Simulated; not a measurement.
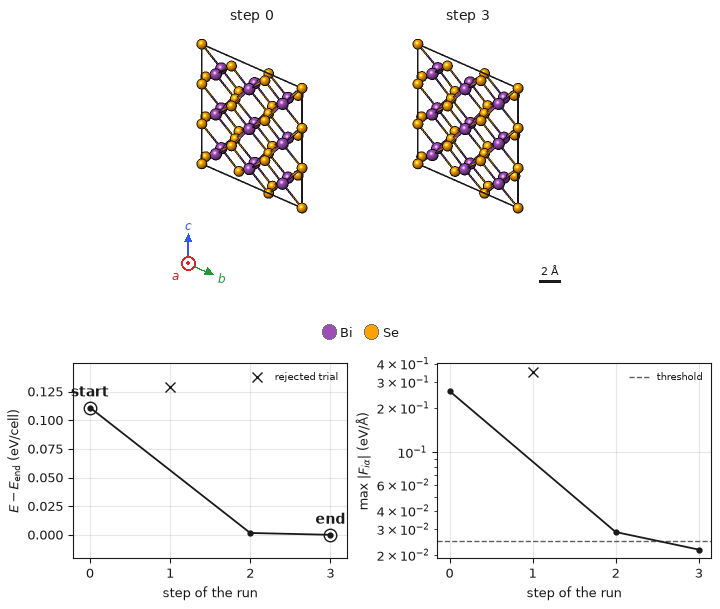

First and last geometry of a relaxation of a defect cell of composition Bi$_{9}$Se$_{13}$, with the history of the run. A ball-and-stick model of the cell of the calculation, seen along the a axis.

Case: Se vacancy (site a), charge +0, atoms relaxed at the host's cell.

The calculation used DFT PBE, scalar-relativistic, plane waves, PAW. Set-up: plane-wave cutoff 420 eV; k-point mesh 2 × 2 × 2; occupations gaussian; smearing width 0.01 eV; mesh shifted by (0.5, 0.5, 0.5); no spin polarisation; atoms relaxed in a fixed cell; force threshold 0.025 eV/Å; at most 45 steps.

Q: Read the history and describe the run.

A: It converged. The largest moves, 0.10 Å, are those of Se atoms. By element the largest moves are Se 0.10 Å, Bi 0.09 Å. The cell stays as it was. Among the contacts that change: Bi–Se 2.879 → 2.856 Å, Bi–Se 3.108 → 3.091 Å, Bi–Se 2.879 → 2.885 Å. Bond angles that change, for instance: Bi–Se–Bi 93.4° → 90.2°, Bi–Se–Bi 95.2° → 92.1°, Se–Bi–Se 93.4° → 96.5°. The energy falls by 0.111 eV per cell of the calculation in 2 accepted moves (3 points after the start). The largest force component goes from 0.26 to 0.022 eV/Å. The line search rejected the trial step at point 1 of the run, counted from 0. Cost: 4.4 min on 4 threads of Oxide Virtual Turin-like Processor (Zen 5), with other jobs on the host, peak memory 7.6 GiB.

```csv
step,"E − E(0), meV/atom","largest force component, eV/Å",note
0,0.00,0.2608,
1,0.41,0.3505,rejected
2,-2.49,0.0287,
3,-2.53,0.0218,
```
